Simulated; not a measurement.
**C: single-point calculation**

C (C2, 10 atoms in the cell), computed with DFT LDA, scalar-relativistic, plane waves, PAW, no spin polarisation.

The structure derives from an entry of the Crystallography Open Database. It belongs to a series of runs on one base structure; here: mode 4 (336.6 1/cm) frozen in, largest displacement +0.025 A. Figures and captions count atoms from 1; the log counts them from 0 in places.

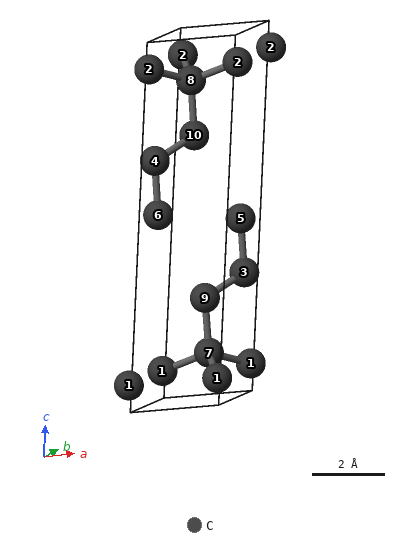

*The structure as given in the input (ball-and-stick view of the reduced cell, seen slightly off an axis; atoms are numbered from 1 in the order of the input). An atom can appear more than once, as a periodic image.*

Near neighbours in the periodic cell (some may lie outside the picture): C has 4 C at 1.52 to 1.55 Å.

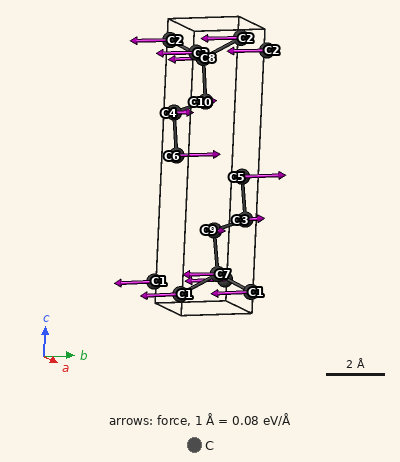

*Forces on the atoms as pink arrows (ball-and-stick view of the reduced cell, seen slightly off an axis; atoms are numbered from 1 in the order of the input).*

The largest act on C5, C6 (0.13 eV/Å); C1, C2 (0.11 eV/Å); C7, C8 (0.10 eV/Å); C3, C4 (0.06 eV/Å). The geometry is not a stationary point of this energy.

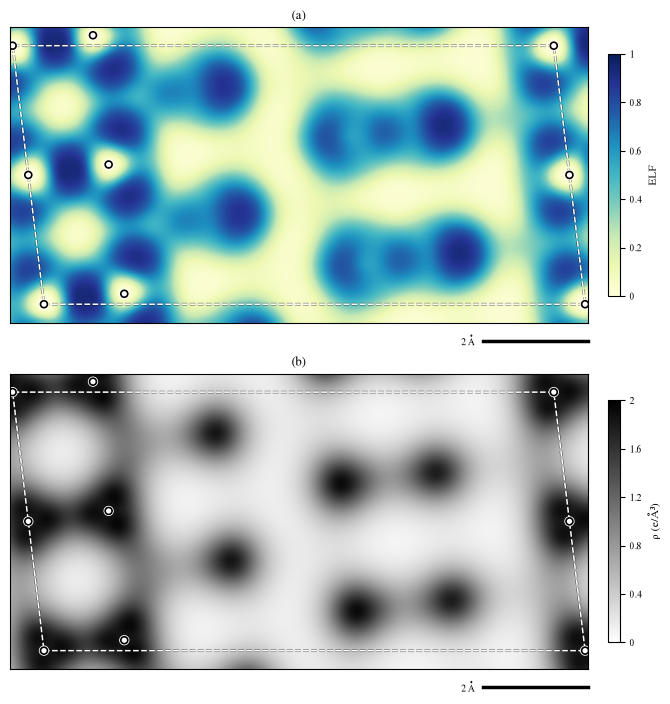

*(a) electron localisation function; (b) valence electron density on the (110) plane of the conventional cell. Circles mark the nuclei in the plane (C).*

Away from the nuclei the density in this plane falls to 0.09 e/Å³ at its lowest. The plotted fields are those of the smooth pseudo-waves, so they aren't physical inside the PAW spheres.

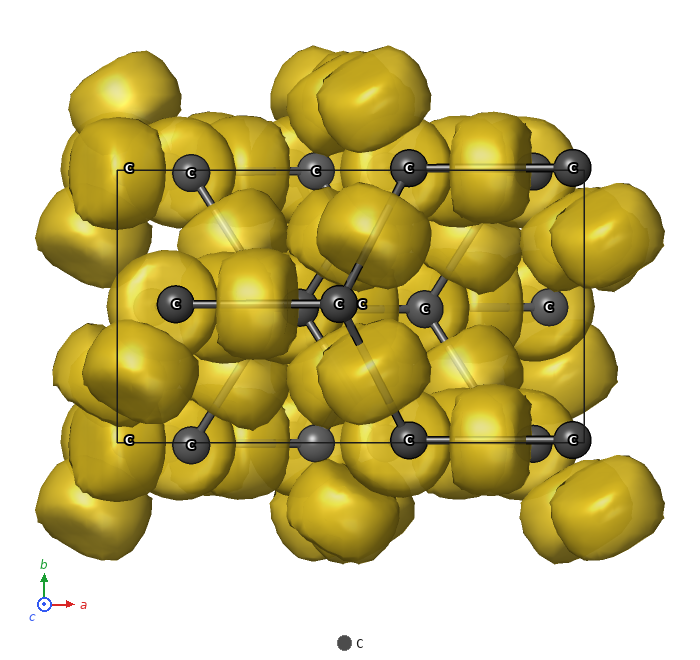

*Isosurface of the ELF at 0.7 (yellow), seen along the c axis. Only the valence region is drawn (cores and ρ < 0.01 e/Å³ removed). Sticks mark near contacts. The outline is the cell set on symmetry axes.*

The ELF exceeds this value in 40 regions between bonded C–C atoms (shared pairs), counted in one cell of 20 atoms. 

These pictures come from the run below.

Input file
```yaml
crystal:
  lattice:
    - [1.2456453758, 0.719173693, 10.2538776052]
    - [-1.2456453758, 0.719173693, 10.2538776052]
    - [0.0, -1.4383473861, 10.2538776052]
  atoms:
    - { symbol: C, position: [0.0155985211, 0.0340385839, 0.0248185525] }
    - { symbol: C, position: [0.9659614161, 0.9844014789, 0.9751814475] }
    - { symbol: C, position: [0.1132431815, 0.1041481181, 0.1086956498] }
    - { symbol: C, position: [0.8958518819, 0.8867568185, 0.8913043502] }
    - { symbol: C, position: [0.168400622, 0.1483307044, 0.1583656632] }
    - { symbol: C, position: [0.8516692956, 0.831599378, 0.8416343368] }
    - { symbol: C, position: [0.3667970833, 0.3829320705, 0.3748645769] }
    - { symbol: C, position: [0.6170679295, 0.6332029167, 0.6251354231] }
    - { symbol: C, position: [0.4280269033, 0.4226168345, 0.4253218689] }
    - { symbol: C, position: [0.5773831655, 0.5719730967, 0.5746781311] }
basis:
  ecutwfc: 420
kpoints:
  mp_grid: { grid: [12, 12, 12] }
hamiltonian:
  xc: lda
scf:
  occupations: { method: gaussian, width: 0.05 }
output:
  forces: true
  stress: true
  eigenvalues: true
  write_density: true
  write_potential: true
  elf: true
  volumetric_format: npy
```

Launched with:
```bash
dft run input.yaml --threads 2 --pin off --max-ram 5120MiB --backend cpu --events-out ev --progress --plain --runs-dir out
```

What the program printed
```
basis.fft_grid_basis auto: the FFT boxes are laid along the combinations [[1, -1, 0], [0, 1, 0], [0, -1, 1]] of the cell's own vectors, 2.491, 10.354 and 2.491 Å long. The dense box has 18×72×18 points. Along the cell's own vectors, as sized, it would have 72×72×72, 16.00 times as many. Of the 2 symmetry operations that the crystal satisfies within crystal.symmetry.tolerance (time reversal apart; of a slab, those that keep its plane) the dense box along the cell's own vectors carries 2, and the one as laid loses 1 of those. basis.fft_grid_basis: typed keeps the cell's own vectors: state it where this run's energies or levels are differenced outside the engine with another run's, or held beside a run that keeps those vectors. Those combinations have planes normal to reciprocal vector 3, as the cell's own vectors have. Each planar average written beside output.write_density, output.write_potential has a row for each plane of the box: 18. The volumetric files lie along those combinations, not along the cell's own vectors: a cube or XSF file states them, and fields.json those of NumPy files.
Engine: dft, x86_64-unknown-linux-gnu
Pseudopotentials: kind: paw
Pseudopotential: C, paw, valence charge 4, recommended cutoff 420 eV (normal), C.paw
Functional definition: SPW92
  exchange = slater_x
  correlation = pw_c
Crystal: 10 atoms, lattice volume = 55.115 Å³
Basis set: ecut = 420 eV, 1031 PW (Γ), FFT grids on a1−a2, a2, −a2+a3
Bands: 30, of which v1, the nominal top of the filled ones, is band 20 counted from 1 (19 counted from 0)
Symmetry: 2 space group operations
Space group: C2 (ITA 5), of the structure as read, at distance tolerance 3.8e-5 Å
k-points: 476 of 1728 (time reversal used)
Non-local potential: C, projectors of the file, l = 0: 2, l = 1: 2, l = 2: 1
PAW form: soft (Blöchl's): semilocal exchange-correlation on the pseudo side does not see the compensation charge
PAW frozen core: C, regenerated for the run's functional, and the local potential with it (the file was generated under x = pbe(κ = 0.804, μ = 0.2195149727645171), c = pbe(β = 0.06672455060314922))
PAW one-centre angular grid: C, 110 points (default); XC on 64 Gauss nodes
Initial density: superposition of atomic densities (neutral atoms: chi_scale 0, normalization atom), corrected by the library's trained network
Initial wavefunctions: pseudopotential atomic-orbital guess
Functional: x = slater, c = lda
SCF iter   1: F=—  HF=-2429.852000 eV  |F-HF|=—  |Δ(HF+E_count)|=         —  Δρ=7.98e-3  dr2=1.85e-2  ethr=1.77e-3  ⟨swp⟩=6.1  Hψ=68127  notcnv=0  defer=195
preconditioner: auto → none  [insulator: Δε(μ)=4.529 eV  Ē_g=17.226 eV  σ=0.050 eV  W_gap=1.00  n_scr=8 (ndim 8)  ℏωp=31.6 eV  f_vac=0.000  D(μ)=0.00/eV (n_scr^D=0)  ε∞_Penn≈4.4]
SCF iter   2: F=—  HF=-2429.846789 eV  |F-HF|=—  |Δ(HF+E_count)|=   5.21e-3  Δρ=3.72e-3  dr2=3.11e-3  ethr=4.64e-5  ⟨swp⟩=1.8  Hψ=24581  notcnv=0  defer=736
SCF iter   3: F=—  HF=-2429.845899 eV  |F-HF|=—  |Δ(HF+E_count)|=   8.91e-4  Δρ=6.46e-4  dr2=2.83e-4  ethr=7.78e-6  ⟨swp⟩=2.2  Hψ=20685  notcnv=0  defer=736
SCF iter   4: F=—  HF=-2429.845813 eV  |F-HF|=—  |Δ(HF+E_count)|=   8.57e-5  Δρ=9.16e-5  dr2=1.59e-6  ethr=7.08e-7  ⟨swp⟩=2.0  Hψ=18441  notcnv=0  defer=736
SCF iter   5: F=—  HF=-2429.845813 eV  |F-HF|=—  |Δ(HF+E_count)|=   5.16e-7  Δρ=1.46e-5  dr2=3.85e-8  ethr=3.97e-9  ⟨swp⟩=2.1  Hψ=21907  notcnv=0  defer=736
SCF iter   6: F=-2429.845813 eV  HF=-2429.845813 eV  |F-HF|=1.67e-10  |Δ(HF+E_count)|=   1.48e-9  Δρ=3.37e-6  dr2=1.83e-9  ethr=9.63e-11  ⟨swp⟩=11.2  Hψ=88323  notcnv=0
SCF 1 converged in 6 iterations: F = -2429.845813 eV  dr2 = 1.83e-9
  greatest PAW one-centre occupation: 0.642 electrons in one spin orbital (limit 2), on the C atom at site 3 (counted from 0), in its partial waves of l = 0
SCF converged after 6 iterations
Free energy (F): -2429.845813 eV
Harris-Foulkes:  -2429.845813 eV  (|F-HF|=1.67e-10)
Internal energy: -2429.845813 eV  (E = F + TS)
E sigma→0 (E₀):  -2429.845813 eV
Fermi energy:    15.964021 eV
--- Per-component energies (eV) ---
  E_band       = 179.788453
  E_kinetic    = 932.123909
  E_local      = -613.368617  (includes V_loc(G=0)·N_el)
  E_nonlocal   = 278.931626
  E_hartree    = 131.786249
  E_xc         = -486.044733
  E_vxc        = -605.146000  (∫ρ·V_xc dr)
  E_paw        = -918.470455  (= ΣΔE_a)
  E_vpaw       = -76.325071  (= ΣTr[D̂ρ^β])
  E_aug_tail   = 0.000096  (compensation charges beyond the density's cutoff)
  E_ewald      = -1755.432212
  E_core_change = 0.628325  (= ΣΔE_core)
  E_smearing   = -0.000000  (= −TS)
  E_closure    = 0.000000  (closes the sum)
  Σ components = -2429.845813   (vs F -2429.845813, Δ=0.00e0)
--- Forces (eV/Å), atoms counted from 1 ---
  atom   1  C      0.11490109     0.00082337    -0.00137827
  atom   2  C      0.11490109    -0.00082337     0.00137827
  atom   3  C     -0.05672916     0.00151741     0.00211183
  atom   4  C     -0.05672916    -0.00151741    -0.00211183
  atom   5  C     -0.12518511     0.00022587     0.00054393
  atom   6  C     -0.12518511    -0.00022587    -0.00054393
  atom   7  C      0.10081393    -0.00140892     0.00133017
  atom   8  C      0.10081393     0.00140892    -0.00133017
  atom   9  C     -0.03380037    -0.00190832    -0.00276641
  atom  10  C     -0.03380037     0.00190832     0.00276641
  max |Σ_I F_I| component: 7.83e-7 eV/Å
--- Stress (GPa, compression-positive) ---
       -0.031674      -0.000000      -0.000000
       -0.000000       0.007487       0.011770
       -0.000000       0.011770       0.020345
  P = ⅓ Tr σ = -0.0013 GPa (-0.013 kbar)
--- Band table (eV; the first three rows and the last of 476) ---
  k-point 0: bands = ["-8.1419", "-7.0670", "-6.9930", "-3.8291", "-3.8081", "1.9230", "1.9500", "8.5497", "8.5876", "10.8898", "10.8901", "10.9248", "10.9249", "12.2715", "12.2719", "12.3693", "12.3724", "13.5028", "13.6947", "13.6964", "19.0686", "19.0687", "19.2102", "20.5150", "20.5151", "20.9775", "20.9792", "21.2842", "21.6201", "22.3289"]
  k-point 1: bands = ["-7.9663", "-6.9276", "-6.7847", "-3.7656", "-3.5419", "1.9235", "2.2469", "8.4291", "8.8016", "9.9743", "10.1530", "10.4861", "10.5693", "11.3424", "11.7576", "11.9240", "12.1089", "12.9526", "13.2347", "13.4206", "19.2053", "19.4730", "19.5209", "20.3329", "20.9343", "21.0223", "21.4080", "21.6737", "22.0370", "22.2945"]
  k-point 2: bands = ["-7.4411", "-6.4634", "-6.2096", "-3.3813", "-2.9424", "2.2061", "2.8281", "7.8653", "8.2045", "8.3626", "9.0144", "9.4159", "9.6221", "9.7396", "10.1944", "11.1502", "11.2452", "11.4115", "12.5582", "12.7411", "19.0683", "19.5887", "20.1779", "20.4115", "20.9371", "21.6903", "22.1553", "22.5166", "22.5539", "22.8919"]
  k-point 475: bands = ["-7.8793", "-7.8465", "-5.6938", "-5.6284", "-2.2242", "-0.1193", "5.0871", "5.1577", "10.7118", "10.7125", "11.4288", "11.4292", "11.5120", "11.5133", "11.8038", "11.8217", "13.2120", "13.2122", "13.2625", "13.2631", "19.5604", "19.5605", "19.6712", "19.6716", "20.1408", "20.1975", "21.5043", "21.5054", "22.0647", "22.1284"]
```

Key numbers

```csv
quantity,value
outcome,converged
space group (tolerance 0.01 Å),C2 (5)
electrons treated,40
free energy,−2429.8458 eV
Fermi energy,15.964 eV
gap on the k-point mesh,4.54 eV
pressure,0.00 GPa
largest force (length of the vector),0.125 eV/Å
hardware,"2 threads of Intel Xeon @ 2.50GHz (Skylake/Cascade Lake), 189 GiB of memory available, shared host"
wall time,88 s (CPU time 2.9 min)
peak memory,0.83 GiB
```
